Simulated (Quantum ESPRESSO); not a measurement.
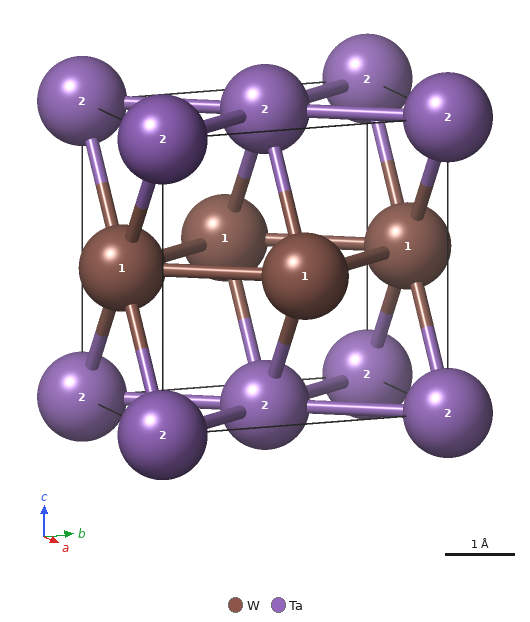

Fig. 1: The structure (ball-and-stick view of the cell 2 times as large as that of the calculation, set on its symmetry axes, seen slightly off an axis; atoms are numbered from 1 in the order of the input). An atom can appear more than once, as a periodic image. Near neighbours in the periodic cell (some may lie outside the picture): W has 4 Ta at 2.72 Å and 4 W at 2.76 Å; Ta has 4 Ta at 2.76 Å and 4 W at 2.72 Å.

# Single-point calculation, with input and output: TaW

TaW (Cmmm, 2 atoms in the cell), computed with Kohn-Sham DFT of a periodic cell, LDA, GBRV 1.5 LDA, no spin polarisation (Quantum ESPRESSO 7.5).

The structure derives from a Materials Project entry. The volume is scaled by 0.94.

## The program's output
```
This program is part of the open-source Quantum ESPRESSO suite
     for quantum simulation of materials; please cite
         "P. Giannozzi et al., J. Phys.:Condens. Matter 21 395502 (2009);
         "P. Giannozzi et al., J. Phys.:Condens. Matter 29 465901 (2017);
         "P. Giannozzi et al., J. Chem. Phys. 152 154105 (2020);
          URL
     in publications or presentations arising from this work. More details at

     Message from routine setup:
     using ibrav=0 with symmetry is DISCOURAGED, use correct ibrav instead

     K-points division:     npool     =       2
     Subspace diagonalization in iterative solution of the eigenvalue problem:
     a serial algorithm will be used

     G-vector sticks info
     --------------------
     sticks:   dense  smooth     PW     G-vecs:    dense   smooth      PW
     Sum         913     459    151                34213    12117    2293

     Using Slab Decomposition

     bravais-lattice index     =            0
     lattice parameter (alat)  =       5.2122  a.u.
     unit-cell volume          =     213.6081 (a.u.)^3
     number of atoms/cell      =            2
     number of atomic types    =            2
     number of electrons       =        27.00
     number of Kohn-Sham states=           21
     kinetic-energy cutoff     =      56.0000  Ry
     charge density cutoff     =     448.0000  Ry
     scf convergence threshold =      4.0E-10
     mixing beta               =       0.5000
     number of iterations used =            8  plain     mixing
     Exchange-correlation= SLA  PZ   NOGX NOGC
                           (   1   1   0   0   0   0   0)

     celldm(1)=   5.212154  celldm(2)=   0.000000  celldm(3)=   0.000000
     celldm(4)=   0.000000  celldm(5)=   0.000000  celldm(6)=   0.000000

     crystal axes: (cart. coord. in units of alat)
               a(1) = (   0.573274  -0.819364   0.000000 )
               a(2) = (   0.573274   0.819364   0.000000 )
               a(3) = (   0.000000   0.000000   1.605821 )

     reciprocal axes: (cart. coord. in units 2 pi/alat)
               b(1) = (  0.872183 -0.610230  0.000000 )
               b(2) = (  0.872183  0.610230 -0.000000 )
               b(3) = ( -0.000000  0.000000  0.622735 )

     PseudoPot. # 1 for W  read from file:
     w_lda_v1.2.uspp.F.UPF
     Pseudo is Ultrasoft + core correction, Zval = 14.0
     Generated by new atomic code, or converted to UPF format
     Using radial grid of  923 points,  8 beta functions with:
                l(1) =   0
                l(2) =   0
                l(3) =   0
                l(4) =   1
                l(5) =   1
                l(6) =   2
                l(7) =   2
                l(8) =   3
     Q(r) pseudized with  6 coefficients,  rinner =    1.350   1.350   1.350
                                                       1.350   1.350   1.350
                                                       1.350

     PseudoPot. # 2 for Ta read from file:
     ta_lda_v1.uspp.F.UPF
     Pseudo is Ultrasoft + core correction, Zval = 13.0
     Generated by new atomic code, or converted to UPF format
     Using radial grid of  921 points,  7 beta functions with:
                l(1) =   0
                l(2) =   0
                l(3) =   1
                l(4) =   1
                l(5) =   2
                l(6) =   2
                l(7) =   3
     Q(r) pseudized with  6 coefficients,  rinner =    1.300   1.300   1.300
                                                       1.300   1.300   1.300
                                                       1.300

     atomic species   valence    mass     pseudopotential
     W                14.00   183.84000     W ( 1.00)
     Ta               13.00   180.94790     Ta( 1.00)

      8 Sym. Ops., with inversion, found

   Cartesian axes

     site n.     atom                  positions (alat units)
         1        W      tau(   1) = (   0.5732742   0.0000000   0.8029103  )
         2        Ta     tau(   2) = (   0.0000000   0.0000000   0.0000000  )

     number of k points=   124  Fermi-Dirac smearing, width (Ry)=  0.0037

     Number of k-points >= 100: set verbosity='high' to print them.

     Dense  grid:    34213 G-vectors     FFT dimensions: (  36,  36,  60)

     Smooth grid:    12117 G-vectors     FFT dimensions: (  25,  25,  40)

     Initial potential from superposition of free atoms

     starting charge      26.8988, renormalised to      27.0000

     negative rho (up, down):  1.531E-01 0.000E+00
     Starting wfcs are   26 randomized atomic wfcs

     Self-consistent Calculation

     iteration #  1     ecut=    56.00 Ry     beta= 0.50
     Davidson diagonalization with overlap
     ethr =  1.00E-02,  avg # of iterations =  2.5

     Threshold (ethr) on eigenvalues was too large:
     Diagonalizing with lowered threshold

     Davidson diagonalization with overlap
     ethr =  2.19E-04,  avg # of iterations =  2.3

     negative rho (up, down):  1.571E-01 0.000E+00

     total energy              =    -301.16190807 Ry
     estimated scf accuracy    <       0.06395832 Ry

     iteration #  2     ecut=    56.00 Ry     beta= 0.50
     Davidson diagonalization with overlap
     ethr =  2.37E-04,  avg # of iterations =  2.0

     negative rho (up, down):  1.591E-01 0.000E+00

     total energy              =    -301.15950842 Ry
     estimated scf accuracy    <       0.02763066 Ry

     iteration #  3     ecut=    56.00 Ry     beta= 0.50
     Davidson diagonalization with overlap
     ethr =  1.02E-04,  avg # of iterations =  2.3

     negative rho (up, down):  1.609E-01 0.000E+00

     total energy              =    -301.16378089 Ry
     estimated scf accuracy    <       0.04861051 Ry

     iteration #  4     ecut=    56.00 Ry     beta= 0.50
     Davidson diagonalization with overlap
     ethr =  1.02E-04,  avg # of iterations =  1.2

     negative rho (up, down):  1.623E-01 0.000E+00

     total energy              =    -301.16928750 Ry
     estimated scf accuracy    <       0.00019255 Ry

     iteration #  5     ecut=    56.00 Ry     beta= 0.50
     Davidson diagonalization with overlap
     ethr =  7.13E-07,  avg # of iterations =  3.8

     negative rho (up, down):  1.623E-01 0.000E+00

     total energy              =    -301.16931862 Ry
     estimated scf accuracy    <       0.00001745 Ry

     iteration #  6     ecut=    56.00 Ry     beta= 0.50
     Davidson diagonalization with overlap
     ethr =  6.46E-08,  avg # of iterations =  2.1

     negative rho (up, down):  1.622E-01 0.000E+00

     total energy              =    -301.16932046 Ry
     estimated scf accuracy    <       0.00000063 Ry

     iteration #  7     ecut=    56.00 Ry     beta= 0.50
     Davidson diagonalization with overlap
     ethr =  2.32E-09,  avg # of iterations =  2.8

     negative rho (up, down):  1.622E-01 0.000E+00

     total energy              =    -301.16932063 Ry
     estimated scf accuracy    <       0.00000008 Ry

     iteration #  8     ecut=    56.00 Ry     beta= 0.50
     Davidson diagonalization with overlap
     ethr =  3.02E-10,  avg # of iterations =  1.5

     negative rho (up, down):  1.622E-01 0.000E+00

     total energy              =    -301.16932064 Ry
     estimated scf accuracy    <          2.6E-09 Ry

     iteration #  9     ecut=    56.00 Ry     beta= 0.50
     Davidson diagonalization with overlap
     ethr =  9.62E-12,  avg # of iterations =  2.7

     negative rho (up, down):  1.622E-01 0.000E+00

     total energy              =    -301.16932064 Ry
     estimated scf accuracy    <          5.9E-10 Ry

     iteration # 10     ecut=    56.00 Ry     beta= 0.50
     Davidson diagonalization with overlap
     ethr =  2.19E-12,  avg # of iterations =  1.5

     negative rho (up, down):  1.622E-01 0.000E+00

     End of self-consistent calculation

     Number of k-points >= 100: set verbosity='high' to print the bands.

     the Fermi energy is    21.3987 ev

!    total energy              =    -301.16932064 Ry
     estimated scf accuracy    <          1.6E-12 Ry
     smearing contrib. (-TS)   =      -0.00103974 Ry
     internal energy E=F+TS    =    -301.16828090 Ry

     The total energy is F=E-TS. E is the sum of the following terms:
     one-electron contribution =     -24.43546690 Ry
     hartree contribution      =      28.58623413 Ry
     xc contribution           =     -83.29581593 Ry
     ewald contribution        =    -222.02323220 Ry

     convergence has been achieved in  10 iterations

     negative rho (up, down):  1.622E-01 0.000E+00

     Forces acting on atoms (cartesian axes, Ry/au):

     atom    1 type  1   force =     0.00000000    0.00000000    0.00000000
     atom    2 type  2   force =     0.00000000    0.00000000    0.00000000

     Total force =     0.000000     Total SCF correction =     0.000000

     Computing stress (Cartesian axis) and pressure

     negative rho (up, down):  1.622E-01 0.000E+00
          total   stress  (Ry/bohr**3)                   (kbar)     P=       62.92
   0.00045137  -0.00000000   0.00000000           66.40       -0.00        0.00
   0.00000000   0.00037584   0.00000000            0.00       55.29        0.00
   0.00000000   0.00000000   0.00045593            0.00        0.00       67.07

=------------------------------------------------------------------------------=
   JOB DONE.
=------------------------------------------------------------------------------=
```

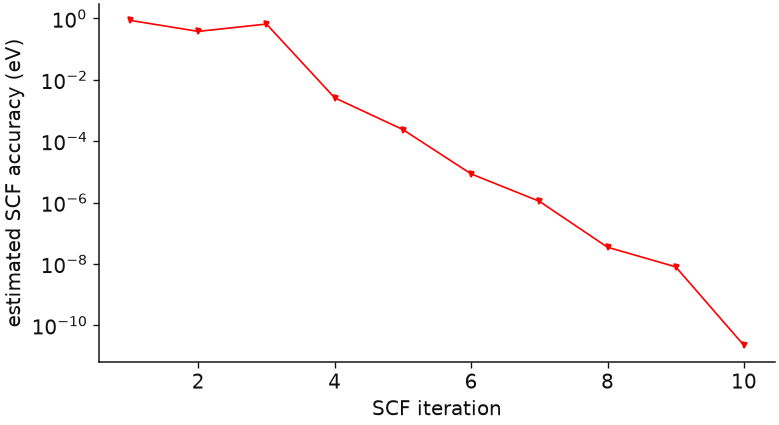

Fig. 2: Convergence of the self-consistent field: estimated SCF accuracy against the iteration. The field takes 10 iterations in all.

The run was set up as follows.

## The input
```
&CONTROL
  calculation = 'scf'
  prefix = 'pwscf'
  outdir = './tmp'
  pseudo_dir = './pseudo'
  tprnfor = .true.
  tstress = .true.
  disk_io = 'nowf'
/
&SYSTEM
  ibrav = 0
  nat = 2
  ntyp = 2
  ecutwfc = 56
  ecutrho = 448
  nbnd = 21
  occupations = 'smearing'
  smearing = 'fd'
  degauss = 0.00367493
/
&ELECTRONS
  conv_thr = 4d-10
  electron_maxstep = 120
  mixing_beta = 0.5
/
ATOMIC_SPECIES
W    183.8400 w_lda_v1.2.uspp.F.UPF
Ta   180.9479 ta_lda_v1.uspp.F.UPF
CELL_PARAMETERS angstrom
   1.5811781404   -2.2599301323    0.0000000000
   1.5811781404    2.2599301323    0.0000000000
   0.0000000000    0.0000000000    4.4290990744
ATOMIC_POSITIONS crystal
W      0.5000000000    0.5000000000    0.5000000000
Ta     0.0000000000    0.0000000000    0.0000000000
K_POINTS automatic
10 10 6 0 0 0
```

Launched with:
```bash
OMP_NUM_THREADS=1 mpirun -n 2 pw.x -nk 2 -in pw.in > pw.out
```

## Results in brief

- outcome: converged
- space group (tolerance 0.01 Å): Cmmm (65)
- electrons treated: 27
- free energy: −4097.6174 eV
- Fermi energy: 21.399 eV
- gap on the k-point mesh: none (metallic)
- pressure: 6.29 GPa
- largest force (length of the vector): under 0.001 eV/Å
- hardware: 2 threads of Intel Xeon @ 2.50GHz (Skylake/Cascade Lake), 189 GiB of memory available, shared host
- wall time: 68 s (CPU time 2.2 min)
- peak memory: 0.42 GiB

Notes on the run: negative rho. Spin–orbit coupling is left out, which matters for Ta and W. The cell is under a pressure of 6.3 GPa at this level, so it is not at its volume of zero pressure.
